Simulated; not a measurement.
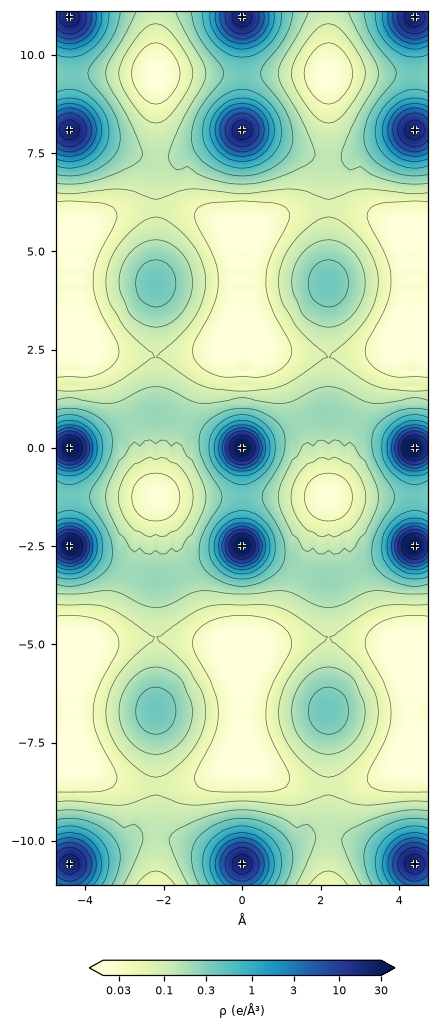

The valence pseudo-density on a plane through atoms (crosses mark nuclei in the plane).

Computed with an electronic-structure code, DFT PBE, scalar-relativistic, plane waves, PAW.

Candidates:
A. InP, a = 5.48 Å, b = 5.48 Å, c = 5.48 Å, α = 90.00°, β = 90.00°, γ = 90.00°. Space group Fm-3m; computed pressure about 3 GPa in this cell.
B. Ni$_{3}$Sn, a = 5.98 Å, b = 5.98 Å, c = 5.98 Å, α = 90.00°, β = 90.00°, γ = 90.00°. Space group Fm-3m; computed pressure about −3 GPa in this cell; computed without spin polarisation.
C. GaSb (interface cell), a = 4.39 Å, b = 4.39 Å, c = 21.56 Å, α = 90.00°, β = 90.00°, γ = 120.00°. 

### Which candidate gave the map?

Candidate C: GaSb on the (010) plane of the calculation cell, which holds Ga and Sb. Ga–Ga (2.50 Å): ρ at the midpoint is about 0.41 e/Å³. Sb–Sb (2.87 Å): ρ at the midpoint is about 0.37 e/Å³.

Timing: 3 timed runs behind this (inputs of 2 to 12 atoms) took 8.7 s to 2.5 min of wall time each, on 1 to 2 threads of various Intel Xeon processors. The hosts were shared with other jobs. The program was a development build.
